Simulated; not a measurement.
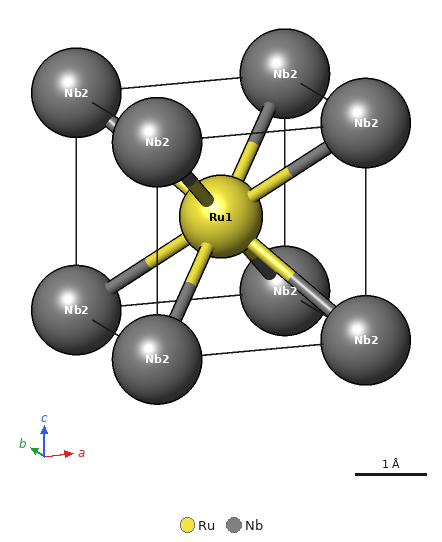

**Figure 1.** The structure of run A (ball-and-stick view of the cell of the calculation, seen slightly off an axis; atoms are numbered from 1 in the order of the input). An atom can appear more than once, as a periodic image. Near neighbours in the periodic cell (some may lie outside the picture): Ru has 8 Nb at 2.76 Å; Nb has 8 Ru at 2.76 Å.

## Two runs on NbRu

System: NbRu (Pm-3m, 2 atoms in the cell).
Method of run A: Kohn-Sham DFT of a periodic cell, PBE with D3(BJ), built-in PAW, no spin polarisation.

The structure derives from an entry of the Crystallography Open Database. Text and figures count atoms from 1; the logs count them from 0 in places.

### Input file, run A
```yaml
crystal:
  lattice:
    - [3.184, 0.0, 0.0]
    - [0.0, 3.184, 0.0]
    - [0.0, 0.0, 3.184]
  atoms:
    - { symbol: Ru, position: [0.5, 0.5, 0.5] }
    - { symbol: Nb, position: [0.0, 0.0, 0.0] }
hamiltonian:
  xc: pbe
  pseudopotentials: { kind: paw }
  dispersion: d3bj
kpoints:
  mp_grid: { grid: [8, 8, 8] }
scf:
  occupations: { method: fermi_dirac, width: 0.05 }
output:
  forces: true
  stress: true
  eigenvalues: true
relax:
  f_tol: 0.01
  max_steps: 40
  cell: { stress_tol: 0.05 }
```

Launched with:
```bash
dft run input.yaml --threads 2 --pin off --max-ram 5632MiB --backend cpu --events-out ev --progress --plain --runs-dir out
```

Hardware: 2 threads of Arm Neoverse V1, 24 GiB of memory available, shared host.

### Output, shortened to warnings, some set-up lines, iterations and results (run A)
```
Basis set: ecut = 420 eV, 619 PW (Γ), exchange–correlation on 48×48×48 points (8 copies of the dense FFT grid, shifted against one another)
Symmetry: 48 space group operations
k-points: 35 of 512
Initial density: superposition of atomic densities (neutral atoms: chi_scale 0, normalization atom), corrected by the library's trained network
[...]
SCF iter   1: F=—  HF=-10432.621231 eV  |F-HF|=—  |Δ(HF+E_count)|=         —  Δρ=4.14e-3  dr2=6.93e-3  ethr=1.77e-3  ⟨swp⟩=5.0  Hψ=2786  notcnv=0
SCF iter   2: F=—  HF=-10432.622240 eV  |F-HF|=—  |Δ(HF+E_count)|=   1.01e-3  Δρ=2.97e-3  dr2=4.53e-3  ethr=2.39e-5  ⟨swp⟩=2.0  Hψ=1296  notcnv=0
SCF iter   3: F=—  HF=-10432.621976 eV  |F-HF|=—  |Δ(HF+E_count)|=   2.64e-4  Δρ=6.51e-4  dr2=4.43e-5  ethr=1.56e-5  ⟨swp⟩=1.1  Hψ=667  notcnv=0
SCF iter   4: F=—  HF=-10432.621989 eV  |F-HF|=—  |Δ(HF+E_count)|=   1.35e-5  Δρ=2.09e-4  dr2=2.19e-5  ethr=1.53e-7  ⟨swp⟩=2.1  Hψ=1168  notcnv=0
SCF iter   5: F=—  HF=-10432.621988 eV  |F-HF|=—  |Δ(HF+E_count)|=   1.70e-6  Δρ=6.27e-5  dr2=1.60e-6  ethr=7.54e-8  ⟨swp⟩=1.3  Hψ=708  notcnv=0
[... 32 lines ...]
SCF iter   4: F=—  HF=-10432.657726 eV  |F-HF|=—  |Δ(HF+E_count)|=   2.14e-9  Δρ=1.63e-6  dr2=3.06e-10  ethr=1.76e-11  ⟨swp⟩=2.9  Hψ=1217  notcnv=0
SCF iter   5: F=-10432.657726 eV  HF=-10432.657726 eV  |F-HF|=3.64e-12  |Δ(HF+E_count)|=  1.66e-10  Δρ=1.09e-7  dr2=2.76e-12  ethr=1.05e-12  ⟨swp⟩=1.0  Hψ=665  notcnv=0
SCF iter   6: F=-10432.657726 eV  HF=-10432.657726 eV  |F-HF|=1.82e-12  |Δ(HF+E_count)|=  1.82e-12  Δρ=2.45e-8  dr2=1.70e-13  ethr=1.00e-12  ⟨swp⟩=3.5  Hψ=2566  notcnv=0
SCF 5 converged in 6 iterations: F = -10432.657726 eV  dr2 = 1.70e-13
relax step   5: F+E_penalty+E_count = -10432.65772591 eV  Δ(F+E_penalty+E_count) = +4.320e-4 eV  max|allowed force component| = 5.588e-30 eV/Å  Δτ_max = 0.0000 Å  P = -0.008 …
basis re-selected at this cell: Δ(F+E_penalty+E_count) = +4.320e-4 eV, ΔP = +0.014 GPa vs the last step (what re-selecting the basis moved, of the pressure what is left beyond the Pulay correction that the steps carried, after the strain that the cell walked since its last selection, with what the …
SCF converged after 6 iterations
Free energy (F): -10432.657726 eV
Harris-Foulkes:  -10432.657726 eV  (|F-HF|=1.82e-12)
Internal energy: -10432.627229 eV  (E = F + TS)
E sigma→0 (E₀):  -10432.642477 eV
Entropy (-TS):   -0.030497 eV (-15.249 meV/atom)
Fermi energy:    21.495741 eV
--- Per-component energies (eV) ---
  E_band       = -126.627796
  E_kinetic    = 911.847271
  E_local      = -2036.748590  (includes V_loc(G=0)·N_el)
  E_nonlocal   = 462.382175
  E_hartree    = 659.686648
  E_xc         = -367.240469
  E_vxc        = -453.666232  (∫ρ·V_xc dr)
  E_paw        = -6534.331367  (= ΣΔE_a)
  E_vpaw       = -329.815535  (= ΣTr[D̂ρ^β])
  E_aug_tail   = -0.000172  (compensation charges beyond the density's cutoff)
  E_ewald      = -3526.846722
  E_disp       = -1.376004  (pairwise vdW)
  E_smearing   = -0.030497  (= −TS)
  E_closure    = 0.000000  (closes the sum)
  Σ components = -10432.657726   (vs F -10432.657726, Δ=0.00e0)
--- Forces (eV/Å), atoms counted from 1 ---
  atom   1  Ru     0.00000000     0.00000000     0.00000000
  atom   2  Nb    -0.00000000     0.00000000    -0.00000000
  max |Σ_I F_I| component: 9.86e-30 eV/Å
--- Stress (GPa, compression-positive) ---
       -0.007913       0.000000       0.000000
        0.000000      -0.007913      -0.000000
        0.000000      -0.000000      -0.007913
  P = ⅓ Tr σ = -0.0079 GPa (-0.079 kbar)
--- Relaxed structure (4 steps of the walk, 3 accepted, 1 SCFs on fresh bases) ---
  F+E_penalty+E_count = -10432.65772591 eV   max|allowed force component| = 5.588e-30 eV/Å   (the final SCF, on the basis selected at the relaxed cell)
  cell:  # Å, volume = 31.0390 Å³
    - [3.1426985326770707, -4.33334237487128e-34, 1.925929944387236e-34]
    - [-4.172848212839011e-34, 3.1426985326770707, 3.209883240645393e-35]
    - [1.925929944387236e-34, 3.209883240645393e-35, 3.1426985326770707]
  atoms:
    - { symbol: Ru, position: [0.5, 0.5, 0.5] }
    - { symbol: Nb, position: [-1.3753321925298533e-47, -9.168881283532355e-48, 1.1461101604415444e-48] }
```

Run B used a changed input.

### The two runs side by side

| quantity | run A | run B |
| --- | --- | --- |
| outcome | converged | converged |
| free energy per atom (eV) | −5216.3289 | −5156.8175 |
| energy per atom, smearing taken to zero (eV) | −5216.3212 | −5156.8102 |
| gap on the mesh (eV) | 0.00 | 0.00 |
| pressure (GPa) | −0.01 | 0.02 |
| volume per atom (Å³) | 15.52 | 15.05 |
| largest force (eV/Å) | 0.000 | 0.000 |
| SCF iterations | 32 | 38 |
| irreducible k-points | 35 | 35 |
| wall time (shared host) | 4.8 s | 5.2 s |

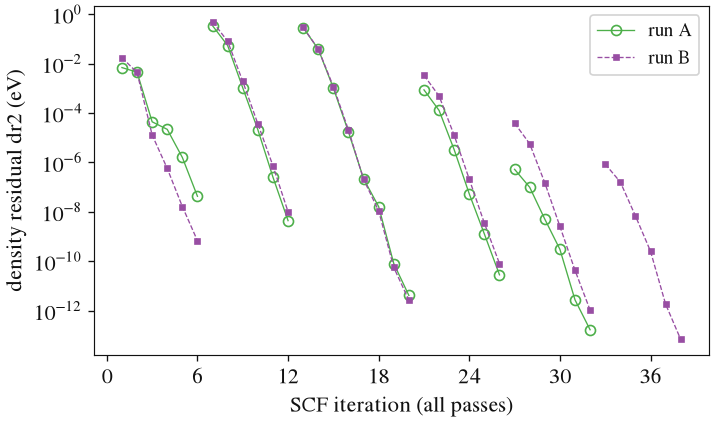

**Figure 2.** Convergence of the two runs: density residual dr2 against the SCF iteration. A break in a curve parts two SCF passes. Run A takes 32 iterations in all, and run B takes 38.

Which change of the input explains these differences?

The change (lines with − go, lines with + come):
```diff
-  xc: pbe
+  xc: pbesol
```

The total energies belong to different methods, so their difference says nothing on which is more stable or more accurate. The volume per atom goes from 15.52 to 15.05 Å³. The functional changes from PBE to PBEsol. The SCF takes 38 iterations over all geometry steps against 32.

### Output, shortened to warnings, some set-up lines, iterations and results (run B)
```
Basis set: ecut = 420 eV, 619 PW (Γ), exchange–correlation on 48×48×48 points (8 copies of the dense FFT grid, shifted against one another)
Symmetry: 48 space group operations
k-points: 35 of 512
Initial density: superposition of atomic densities (neutral atoms: chi_scale 0, normalization atom), corrected by the library's trained network
[...]
SCF iter   1: F=—  HF=-10313.519901 eV  |F-HF|=—  |Δ(HF+E_count)|=         —  Δρ=7.25e-3  dr2=1.74e-2  ethr=1.77e-3  ⟨swp⟩=5.0  Hψ=2810  notcnv=0
SCF iter   2: F=—  HF=-10313.518595 eV  |F-HF|=—  |Δ(HF+E_count)|=   1.31e-3  Δρ=3.71e-3  dr2=4.40e-3  ethr=6.00e-5  ⟨swp⟩=2.2  Hψ=1122  notcnv=0
SCF iter   3: F=—  HF=-10313.517881 eV  |F-HF|=—  |Δ(HF+E_count)|=   7.14e-4  Δρ=2.75e-4  dr2=1.30e-5  ethr=1.52e-5  ⟨swp⟩=2.1  Hψ=872  notcnv=0
SCF iter   4: F=—  HF=-10313.517879 eV  |F-HF|=—  |Δ(HF+E_count)|=   1.21e-6  Δρ=4.96e-5  dr2=5.73e-7  ethr=4.47e-8  ⟨swp⟩=2.0  Hψ=1169  notcnv=0
SCF iter   5: F=-10313.517879 eV  HF=-10313.517879 eV  |F-HF|=1.29e-8  |Δ(HF+E_count)|=   1.02e-7  Δρ=7.01e-6  dr2=1.65e-8  ethr=1.97e-9  ⟨swp⟩=1.7  Hψ=887  notcnv=0
[... 40 lines ...]
SCF iter   4: F=—  HF=-10313.634983 eV  |F-HF|=—  |Δ(HF+E_count)|=   2.18e-9  Δρ=1.78e-6  dr2=2.56e-10  ethr=2.39e-11  ⟨swp⟩=2.8  Hψ=1212  notcnv=0
SCF iter   5: F=-10313.634983 eV  HF=-10313.634983 eV  |F-HF|=0.00e0  |Δ(HF+E_count)|=  1.46e-10  Δρ=9.59e-8  dr2=1.85e-12  ethr=1.00e-12  ⟨swp⟩=1.0  Hψ=665  notcnv=0
SCF iter   6: F=-10313.634983 eV  HF=-10313.634983 eV  |F-HF|=0.00e0  |Δ(HF+E_count)|=  1.82e-12  Δρ=2.01e-8  dr2=6.89e-14  ethr=1.00e-12  ⟨swp⟩=3.9  Hψ=2698  notcnv=0
SCF 6 converged in 6 iterations: F = -10313.634983 eV  dr2 = 6.89e-14
relax step   6: F+E_penalty+E_count = -10313.63498277 eV  Δ(F+E_penalty+E_count) = +5.159e-4 eV  max|allowed force component| = 4.181e-29 eV/Å  Δτ_max = 0.0000 Å  P = +0.020 …
basis re-selected at this cell: Δ(F+E_penalty+E_count) = +5.159e-4 eV, ΔP = +0.016 GPa vs the last step (what re-selecting the basis moved, of the pressure what is left beyond the Pulay correction that the steps carried, after the strain that the cell walked since its last selection, with what the …
SCF converged after 6 iterations
Free energy (F): -10313.634983 eV
Harris-Foulkes:  -10313.634983 eV  (|F-HF|=0.00e0)
Internal energy: -10313.605945 eV  (E = F + TS)
E sigma→0 (E₀):  -10313.620464 eV
Entropy (-TS):   -0.029038 eV (-14.519 meV/atom)
Fermi energy:    22.135696 eV
--- Per-component energies (eV) ---
  E_band       = -108.811857
  E_kinetic    = 913.868927
  E_local      = -1988.804404  (includes V_loc(G=0)·N_el)
  E_nonlocal   = 466.177580
  E_hartree    = 642.753400
  E_xc         = -365.689914
  E_vxc        = -453.450831  (∫ρ·V_xc dr)
  E_paw        = -6417.610409  (= ΣΔE_a)
  E_vpaw       = -332.109736  (= ΣTr[D̂ρ^β])
  E_aug_tail   = -0.000187  (compensation charges beyond the density's cutoff)
  E_ewald      = -3563.336215
  E_disp       = -1.406727  (pairwise vdW)
  E_core_change = 0.442005  (= ΣΔE_core)
  E_smearing   = -0.029038  (= −TS)
  E_closure    = 0.000000  (closes the sum)
  Σ components = -10313.634983   (vs F -10313.634983, Δ=0.00e0)
--- Forces (eV/Å), atoms counted from 1 ---
  atom   1  Ru    -0.00000000    -0.00000000     0.00000000
  atom   2  Nb     0.00000000     0.00000000     0.00000000
  max |Σ_I F_I| component: 6.78e-29 eV/Å
--- Stress (GPa, compression-positive) ---
        0.019742       0.000000       0.000000
        0.000000       0.019742       0.000000
        0.000000       0.000000       0.019742
  P = ⅓ Tr σ = 0.0197 GPa (0.197 kbar)
--- Relaxed structure (5 steps of the walk, 4 accepted, 1 SCFs on fresh bases) ---
  F+E_penalty+E_count = -10313.63498277 eV   max|allowed force component| = 4.181e-29 eV/Å   (the final SCF, on the basis selected at the relaxed cell)
  cell:  # Å, volume = 30.0952 Å³
    - [3.110516479863612, 7.222237291452136e-35, 3.851859888774472e-34]
    - [3.2901303216615278e-34, 3.110516479863612, 3.209883240645393e-35]
    - [-1.2839532962581572e-34, 0.0, 3.110516479863612]
  atoms:
    - { symbol: Ru, position: [0.49999999999999994, 0.49999999999999994, 0.49999999999999994] }
[...]
```
